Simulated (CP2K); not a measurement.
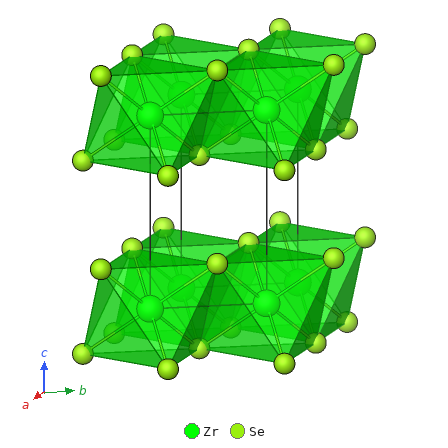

System: ZrSe₂, space group P-3m1 (No. 164). The picture shows the conventional cell.

Starting cell:
```
CELL_PARAMETERS angstrom
3.79800 0.00000 0.00000
-1.89900 3.28916 0.00000
0.00000 0.00000 6.19200
ATOMIC_POSITIONS crystal
Zr 0.00000 0.00000 0.00000
Se 0.66667 0.33333 0.75000
Se 0.33333 0.66667 0.25000
```

Computed with CP2K 2026.2: DFT in Gaussian orbitals with a plane-wave density, no spin polarisation; energies at scaled volumes of the given cell, shape and fractions fixed, counted from the fit's minimum, third-order Birch-Murnaghan fit. Level: PBEsol.

| setting | value |
| --- | --- |
| k mesh | 8×8×5 |
| occupations | Fermi–Dirac |
| smearing width | 0.05 eV |
| potentials | GTH PBE with UZH TZVP basis |
| density cutoff | 6123 eV |
| program settings | ngrids 4, basis sets Zr TZVP-MOLOPT-PBE-GTH-q12, basis sets Se TZVP-MOLOPT-PBE-GTH-q6, cutoff ry 450 Ry, rel cutoff ry 60 Ry |

Predict the energy and pressure against volume. The volume takes the values 24.24, 24.75, 25.27, 25.78, 26.30, 26.82, 27.33 Å³/atom.

A third-order Birch–Murnaghan fit gives V0 = 25.88 Å³/atom, B0 = 80.6 GPa and B′ = 4.1. The energy is 29.19 meV/atom at volume 24.24 Å³/atom and 18.76 meV/atom at 27.33 Å³/atom; the lowest computed point is at volume 25.78 Å³/atom (0.08 meV/atom), in a single well. The pressure falls from 6.03 GPa at volume 24.24 Å³/atom to −3.95 GPa at 27.33 Å³/atom, and changes sign near 25.88 Å³/atom.

```json
{"volume (Å³/atom)": "24.24", "energy (meV/atom)": "29.19", "pressure (GPa)": "6.03"}
{"volume (Å³/atom)": "24.75", "energy (meV/atom)": "13.24", "pressure (GPa)": "3.92"}
{"volume (Å³/atom)": "25.27", "energy (meV/atom)": "3.74", "pressure (GPa)": "2.01"}
{"volume (Å³/atom)": "25.78", "energy (meV/atom)": "0.08", "pressure (GPa)": "0.29"}
{"volume (Å³/atom)": "26.30", "energy (meV/atom)": "1.69", "pressure (GPa)": "-1.27"}
{"volume (Å³/atom)": "26.82", "energy (meV/atom)": "8.07", "pressure (GPa)": "-2.67"}
{"volume (Å³/atom)": "27.33", "energy (meV/atom)": "18.76", "pressure (GPa)": "-3.95"}
```

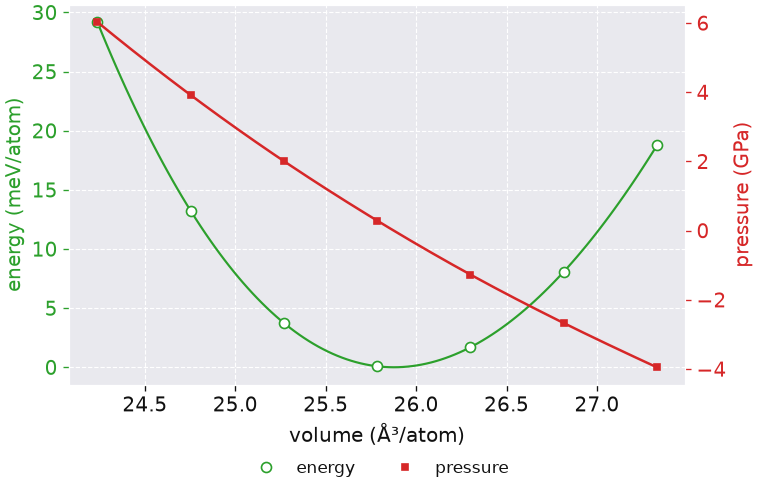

Keep in mind: shape and atomic fractions are frozen while scaling, which makes layered, chain and framework solids too stiff.

Timing: the PBEsol equation of state behind this (3 atoms in its input) took 3.9 min of wall time on one thread of Intel Xeon 6975P-C (Granite Rapids). The host was shared with other jobs, which can slow a run.
